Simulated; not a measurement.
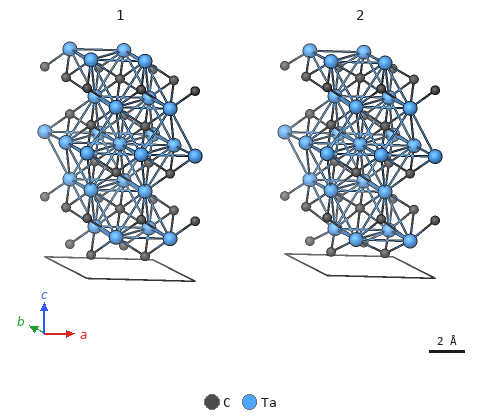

Two geometries of a slab of composition TaC (cut from the Fm-3m phase), drawn at one scale. One is the start of a relaxation, the other its converged end. A ball-and-stick model of the 2 × 2 repeat of the cell, outlined in the plane, without the vacuum, seen slightly off an axis.

These are results of DFT PBE, scalar-relativistic, plane waves, PAW, not measurements. Set-up: plane-wave cutoff 420 eV; k-point mesh 12 × 12 × 1; occupations gaussian; smearing width 0.1 eV; no spin polarisation; dipole correction; atoms relaxed in a fixed cell; force threshold 0.02 eV/Å; at most 60 steps.

**Which geometry has the lower energy?**

Structure 2 is the relaxed one. Case: (1 1 1) slab, atoms relaxed. The slab is the (1 1 1) face of TaC. After 5 accepted moves (6 points after the start) the energy has fallen by 0.702 eV per cell of the calculation. The largest force component goes from 3.7 to 0.0092 eV/Å. 1 step only repeated the SCF at the same geometry. A C atom moves most relative to the structure's centre: 0.18 Å along the normal (+c). Largest moves by element: C 0.18 Å, Ta 0.13 Å. The cell stays as it was. Among the contacts that change: C–Ta 2.238 → 2.073 Å, C–Ta 2.238 → 2.344 Å, Ta–Ta 3.164 → 3.061 Å, C–Ta 2.238 → 2.152 Å. Bond angles that change, for instance: Ta–C–Ta 90.0° → 99.5°, Ta–C–Ta 180.0° → 174.9°, Ta–C–Ta 90.0° → 84.9°.

The PBE relaxation behind this (10 atoms in its input) needed 2.2 min on one thread of virtual AMD Turin (Zen 5), with a peak memory of 0.57 GiB. Command: `dft run input.yaml --threads 1 --pin off --max-ram 2560MiB --backend cpu --events-out ev --progress --plain --runs-dir out`. The host was shared, and the program was a development build.
